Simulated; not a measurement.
# Run report: Al, geometry relaxation

System: Al (1 atom in the cell).
Method: DFT PBE, scalar-relativistic, plane waves, PAW, no spin polarisation.

The structure derives from a Materials Project entry. Figures and captions count atoms from 1; the log counts them from 0 in places.

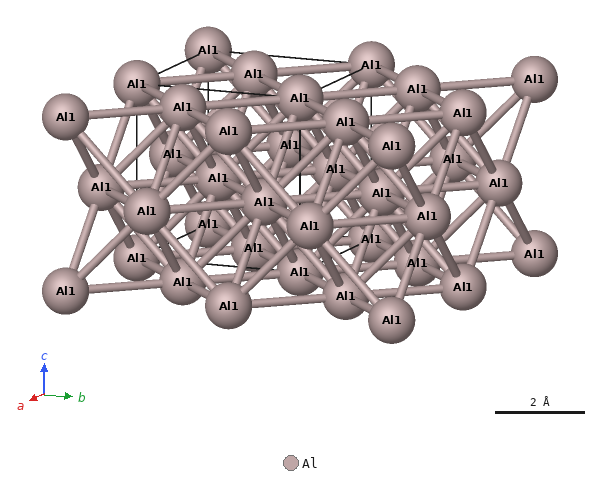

The input geometry (ball-and-stick view of the cell 4 times as large as that of the calculation, set on its symmetry axes, repeated 2 × 2 × 1, seen slightly off an axis; atoms are numbered from 1 in the order of the input). Near neighbours in the crystal (not all of them lie inside the picture): Al has 12 Al at 2.86 Å.

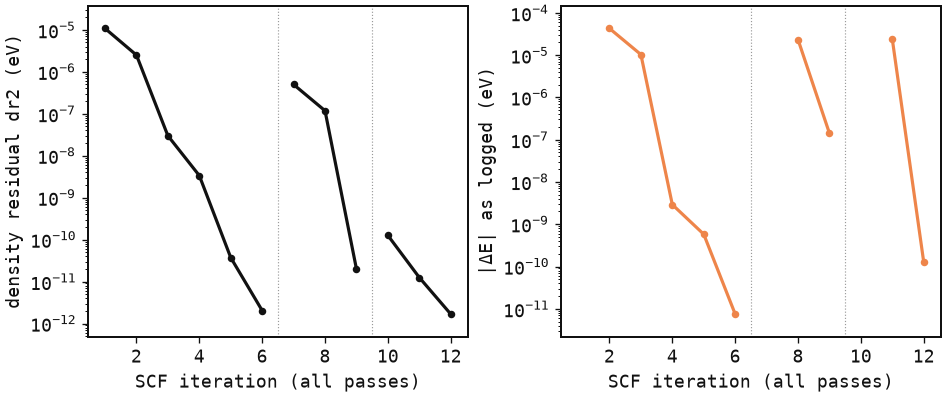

Convergence of the self-consistent field: density residual dr2 and size of the energy change against the SCF iteration. The dotted lines part the SCF passes of the relaxation: geometry steps, rejected trials and re-solves on a re-selected basis. The passes take 6, 3 and 3 iterations.

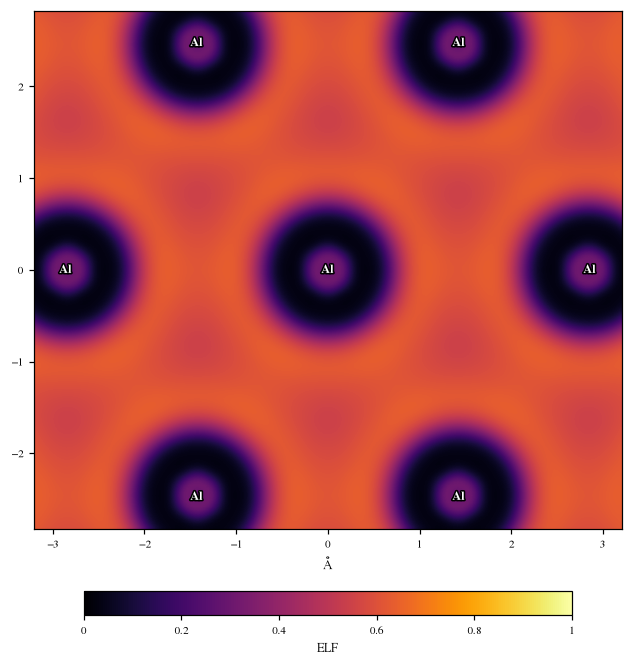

Electron localisation function on the (111) plane of the conventional cell. Atoms in the plane: Al. Al–Al (2.86 Å): the ELF peaks at about 0.65 between the atoms. The fields are those of the smooth PAW valence density.

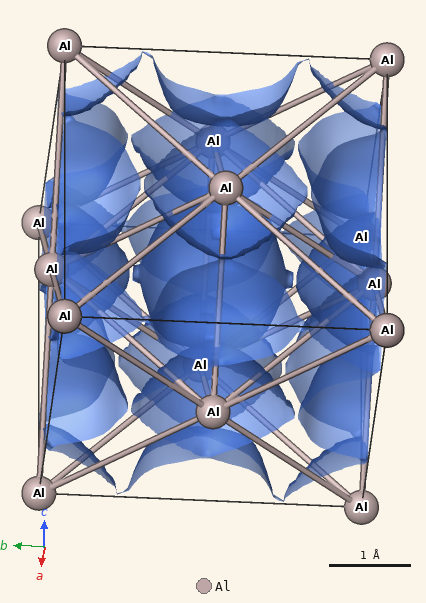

Isosurface of the ELF at 0.5 (blue), seen at an oblique angle. Core shells and regions of very low density are left out. Sticks mark near contacts. The outline is the cell set on symmetry axes. Along the contacts the grid gives the following. Al–Al (2.86 Å): the ELF is about 0.60 at the midpoint, which marks metallic bonding.

The input and output of the run follow.

Input
```yaml
crystal:
  lattice:
    - [0.0, 2.01946485, 2.01946485]
    - [2.01946485, 0.0, 2.01946485]
    - [2.01946485, 2.01946485, 0.0]
  atoms:
    - { symbol: Al, position: [0.0, 0.0, 0.0] }
basis:
  ecutwfc: 420
kpoints:
  mp_grid: { grid: [18, 18, 18] }
hamiltonian:
  xc: pbe
scf:
  occupations: { method: gaussian, width: 0.1 }
output:
  forces: true
  stress: true
  eigenvalues: true
  write_density: true
  write_potential: true
  elf: true
  volumetric_format: npy
relax:
  adjacent_minimum: "off"
  f_tol: 0.005
  max_steps: 80
  cell: { stress_tol: 0.05 }
```

Run as:
```bash
dft run input.yaml --threads 4 --pin off --max-ram 8192MiB --backend cpu --events-out ev --progress --plain --runs-dir out
```

Log
```
Engine: dft, x86_64-unknown-linux-gnu
Pseudopotentials: kind: paw
Pseudopotential: Al, paw, valence charge 3, recommended cutoff 420 eV (normal), Al.paw
Functional definition: PBE
  parameter kappa = 0.804
  parameter beta = 0.06672455060314922
  exchange = pbe_x(kappa = kappa, mu = beta*pi^2/3)
  correlation = pbe_c(beta = beta)
Crystal: 1 atoms, lattice volume = 16.472 Å³
Basis set: ecut = 420 eV, 331 PW (Γ), exchange–correlation on 40×40×40 points (8 copies of the dense FFT grid, shifted against one another)
Bands: 6, of which v1, the nominal top of the filled ones, is band 2 counted from 1 (1 counted from 0)
Symmetry: 48 space group operations
Space group: Fm-3m (ITA 225), of the structure as read, at distance tolerance 2.5e-5 Å
k-points: 195 of 5832
Non-local potential: Al, projectors of the file, l = 0: 2, l = 1: 2, l = 2: 1
PAW form: soft (Blöchl's): semilocal exchange-correlation on the pseudo side does not see the compensation charge
PAW one-centre angular grid: Al, 110 points (default); XC on 64 Gauss nodes
Initial density: superposition of atomic densities (neutral atoms: chi_scale 0, normalization atom), corrected by the library's trained network
Initial wavefunctions: pseudopotential atomic-orbital guess
Functional: x = pbe(κ = 0.804, μ = 0.2195149727645171), c = pbe(β = 0.06672455060314922)
SCF iter   1: F=—  HF=-537.501040 eV  |F-HF|=—  |Δ(HF+E_count)|=         —  Δρ=4.68e-4  dr2=1.08e-5  ethr=1.77e-3  ⟨swp⟩=4.7  Hψ=9886  notcnv=0
preconditioner: auto → none  [metal: Δε(μ)=0.017 eV  Ē_g=13.198 eV  σ=0.100 eV  W_gap=0.09  n_scr=0 (ndim 8)  ℏωp=15.8 eV  f_vac=0.000  D(μ)=0.59/eV (n_scr^D=0)]
SCF iter   2: F=—  HF=-537.501083 eV  |F-HF|=—  |Δ(HF+E_count)|=   4.27e-5  Δρ=2.36e-4  dr2=2.50e-6  ethr=3.60e-7  ⟨swp⟩=2.0  Hψ=2985  notcnv=0
iter 3 did not close the SCF: its close was put off for the readings that it lacked (scf_convergence_deferred on its scf_iter line)
SCF iter   3: F=-537.501093 eV  HF=-537.501093 eV  |F-HF|=1.54e-9  |Δ(HF+E_count)|=   1.03e-5  Δρ=1.46e-5  dr2=2.99e-8  ethr=8.32e-8  ⟨swp⟩=2.0  Hψ=1366  notcnv=0
iter 4 did not close the SCF: its close was put off for the readings that it lacked (scf_convergence_deferred on its scf_iter line)
SCF iter   4: F=-537.501093 eV  HF=-537.501093 eV  |F-HF|=6.36e-10  |Δ(HF+E_count)|=   2.91e-9  Δρ=4.46e-6  dr2=3.36e-9  ethr=9.98e-10  ⟨swp⟩=1.0  Hψ=1076  notcnv=0
iter 5 did not close the SCF: its close was put off for the readings that it lacked (scf_convergence_deferred on its scf_iter line)
SCF iter   5: F=-537.501093 eV  HF=-537.501093 eV  |F-HF|=1.06e-11  |Δ(HF+E_count)|=  5.79e-10  Δρ=4.44e-7  dr2=3.73e-11  ethr=1.12e-10  ⟨swp⟩=1.0  Hψ=1076  notcnv=0
SCF iter   6: F=-537.501093 eV  HF=-537.501093 eV  |F-HF|=5.68e-13  |Δ(HF+E_count)|=  7.50e-12  Δρ=1.03e-7  dr2=2.04e-12  ethr=1.24e-12  ⟨swp⟩=4.1  Hψ=4481  notcnv=0
SCF 1 converged in 6 iterations: F = -537.501093 eV  dr2 = 2.04e-12
  greatest PAW one-centre occupation: 0.446 electrons in one spin orbital (limit 2), on the Al atom at site 0 (counted from 0), in its partial waves of l = 0
relax step   1: F+E_penalty+E_count = -537.50109287 eV  Δ(F+E_penalty+E_count) = +0.000e0 eV  max|allowed force component| = 0.000e0 eV/Å  Δτ_max = 0.0000 Å  P = +0.139 GPa  Ω = 16.472 Å³  (6 SCF iters, accepted)
Crystal: 1 atoms, lattice volume = 16.505 Å³
Initial density: handed on by an earlier stage of this run
Initial wavefunctions: those handed on with the density
iter 1 solved again at ethr=1.51e-8 eV; its pass at ethr=3.10e-3 eV (dr2=4.54e-7 eV) is discarded
SCF iter   1: F=—  HF=-537.501068 eV  |F-HF|=—  |Δ(HF+E_count)|=         —  Δρ=5.46e-5  dr2=4.98e-7  ethr=1.51e-8  ⟨swp⟩=2.6  Hψ=10936  notcnv=0
preconditioner: auto → none  [metal: Δε(μ)=0.016 eV  Ē_g=13.181 eV  σ=0.100 eV  W_gap=0.09  n_scr=0 (ndim 8)  ℏωp=15.8 eV  f_vac=0.000  D(μ)=0.58/eV (n_scr^D=0)]
SCF iter   2: F=—  HF=-537.501091 eV  |F-HF|=—  |Δ(HF+E_count)|=   2.32e-5  Δρ=2.67e-5  dr2=1.18e-7  ethr=1.51e-8  ⟨swp⟩=1.0  Hψ=1170  notcnv=0
SCF iter   3: F=-537.501091 eV  HF=-537.501091 eV  |F-HF|=2.96e-11  |Δ(HF+E_count)|=   1.41e-7  Δρ=5.03e-7  dr2=2.00e-11  ethr=1.62e-9  ⟨swp⟩=5.7  Hψ=3587  notcnv=0
SCF 2 converged in 3 iterations: F = -537.501091 eV  dr2 = 2.00e-11
relax step   2: F+E_penalty+E_count = -537.50109062 eV  Δ(F+E_penalty+E_count) = +2.249e-6 eV  max|allowed force component| = 0.000e0 eV/Å  Δτ_max = 0.0000 Å  P = -0.015 GPa  Ω = 16.505 Å³  energy of the carried Pulay correction = -1.501e-5 eV  (3 SCF iters, dr2 threshold 4.86e-8 eV, accepted)
Initial wavefunctions: pseudopotential atomic-orbital guess (no wavefunctions were taken with the density)
iter 1 solved again at ethr=4.05e-9 eV; its pass at ethr=3.10e-3 eV (dr2=1.21e-7 eV) is discarded
SCF iter   1: F=—  HF=-537.501083 eV  |F-HF|=—  |Δ(HF+E_count)|=         —  Δρ=2.10e-6  dr2=1.26e-10  ethr=4.05e-9  ⟨swp⟩=3.1  Hψ=13563  notcnv=0
SCF iter   2: F=—  HF=-537.501106 eV  |F-HF|=—  |Δ(HF+E_count)|=   2.36e-5  Δρ=8.76e-7  dr2=1.25e-11  ethr=4.19e-12  ⟨swp⟩=2.0  Hψ=1467  notcnv=0
SCF iter   3: F=-537.501106 eV  HF=-537.501106 eV  |F-HF|=1.67e-11  |Δ(HF+E_count)|=  1.26e-10  Δρ=3.01e-7  dr2=1.68e-12  ethr=1.00e-12  ⟨swp⟩=4.8  Hψ=4288  notcnv=0
SCF 3 converged in 3 iterations: F = -537.501106 eV  dr2 = 1.68e-12
relax step   3: F+E_penalty+E_count = -537.50110630 eV  Δ(F+E_penalty+E_count) = -1.569e-5 eV  max|allowed force component| = 0.000e0 eV/Å  Δτ_max = 0.0000 Å  P = -0.014 GPa  Ω = 16.505 Å³  stress off target by 1.36e-2 GPa  SCF on the basis re-selected at this cell (its energy is not comparable with the rows above)  (3 SCF iters)
basis re-selected at this cell: Δ(F+E_penalty+E_count) = -1.569e-5 eV, ΔP = +0.001 GPa vs the last step (what re-selecting the basis moved, of the pressure what is left beyond the Pulay correction that the steps carried, after the strain that the cell walked since its last selection, with what the two solves' SCF thresholds leave and, on support functions, any second-order correction that the steps lacked; it is no measure of the basis error at this ecutwfc). This SCF's stress stands 1.36e-2 GPa from its target on what of the cell is left free (relax.cell.stress_tol is 5.00e-2 GPa) and its largest allowed force component is 0.00e0 eV/Å (relax.f_tol is 5.00e-3 eV/Å): within both
SCF converged after 3 iterations
Free energy (F): -537.501106 eV
Harris-Foulkes:  -537.501106 eV  (|F-HF|=1.67e-11)
Internal energy: -537.498184 eV  (E = F + TS)
E sigma→0 (E₀):  -537.499645 eV
Entropy (-TS):   -0.002922 eV (-2.922 meV/atom)
Fermi energy:    7.930621 eV
--- Per-component energies (eV) ---
  E_band       = 10.566243
  E_kinetic    = 22.764547
  E_local      = 9.891299  (includes V_loc(G=0)·N_el)
  E_nonlocal   = 10.314380
  E_hartree    = 0.104144
  E_xc         = -39.729067
  E_vxc        = -28.953557  (∫ρ·V_xc dr)
  E_paw        = -467.335416  (= ΣΔE_a)
  E_vpaw       = -3.658711  (= ΣTr[D̂ρ^β])
  E_aug_tail   = -0.000002  (compensation charges beyond the density's cutoff)
  E_ewald      = -73.508069
  E_smearing   = -0.002922  (= −TS)
  E_closure    = 0.000000  (closes the sum)
  Σ components = -537.501106   (vs F -537.501106, Δ=0.00e0)
--- Forces (eV/Å), atoms counted from 1 ---
  atom   1  Al    -0.00000000    -0.00000000     0.00000000
  max |Σ_I F_I| component: 9.24e-33 eV/Å
--- Stress (GPa, compression-positive) ---
       -0.013620       0.000000       0.000000
        0.000000      -0.013620       0.000000
        0.000000       0.000000      -0.013620
  P = ⅓ Tr σ = -0.0136 GPa (-0.136 kbar)
--- Band table (eV; the first three rows and the last of 195) ---
  k-point 0: bands = ["-3.1838", "20.4616", "20.4616", "20.4616", "22.0535", "22.0535"]
  k-point 1: bands = ["-3.1000", "18.9896", "20.1715", "20.1715", "22.4725", "22.4725"]
  k-point 2: bands = ["-2.8487", "16.7893", "19.6798", "19.6798", "22.6739", "23.3206"]
  k-point 194: bands = ["6.6607", "7.5837", "7.9297", "9.2733", "22.3589", "23.7317"]
--- Relaxed structure (2 steps of the walk, 2 accepted, 1 SCFs on fresh bases) ---
  F+E_penalty+E_count = -537.50110630 eV   max|allowed force component| = 0.000e0 eV/Å   (the final SCF, on the basis selected at the relaxed cell)
  cell:  # Å, volume = 16.5047 Å³
    - [3.2482996709709378e-34, 2.020810448162404, 2.020810448162404]
    - [2.020810448162404, -2.866146768503769e-34, 2.020810448162404]
    - [2.020810448162404, 2.020810448162404, -3.0572232197373535e-34]
  atoms:
    - { symbol: Al, position: [0.0, 0.0, 0.0] }
```

Trajectory as extended XYZ (Å, eV, eV/Å), 3 frames, from step=1 to step=3
```
1
Lattice="0.0000 2.0195 2.0195 2.0195 0.0000 2.0195 2.0195 2.0195 0.0000" Properties=species:S:1:pos:R:3:forces:R:3 step=1 energy=-537.50109 pressure_GPa=0.14
Al    0.0000    0.0000    0.0000    0.0000   0.0000   0.0000
1
Lattice="0.0000 2.0208 2.0208 2.0208 0.0000 2.0208 2.0208 2.0208 0.0000" Properties=species:S:1:pos:R:3:forces:R:3 step=2 energy=-537.50109 pressure_GPa=-0.02
Al    0.0000    0.0000    0.0000    0.0000   0.0000   0.0000
1
Lattice="0.0000 2.0208 2.0208 2.0208 0.0000 2.0208 2.0208 2.0208 0.0000" Properties=species:S:1:pos:R:3:forces:R:3 step=3 energy=-537.50111 pressure_GPa=-0.01
Al    0.0000    0.0000    0.0000    0.0000   0.0000   0.0000
```

Results in brief

```csv
quantity,value
outcome,converged
space group (tolerance 0.01 Å),Fm-3m (225)
electrons treated,3
free energy,−537.5011 eV
Fermi energy,7.931 eV
gap on the k-point mesh,none (metallic)
pressure,−0.01 GPa
final volume,16.50 Å³
largest force (length of the vector) at the end,under 0.001 eV/Å
final cell,"a = 2.858 Å, b = 2.858 Å, c = 2.858 Å, α = 60.00°, β = 60.00°, γ = 60.00°"
hardware,"4 threads of AMD EPYC (Zen 3), 189 GiB of memory available, shared host"
wall time,2.5 s (CPU time 7.7 s)
peak memory,0.33 GiB
```
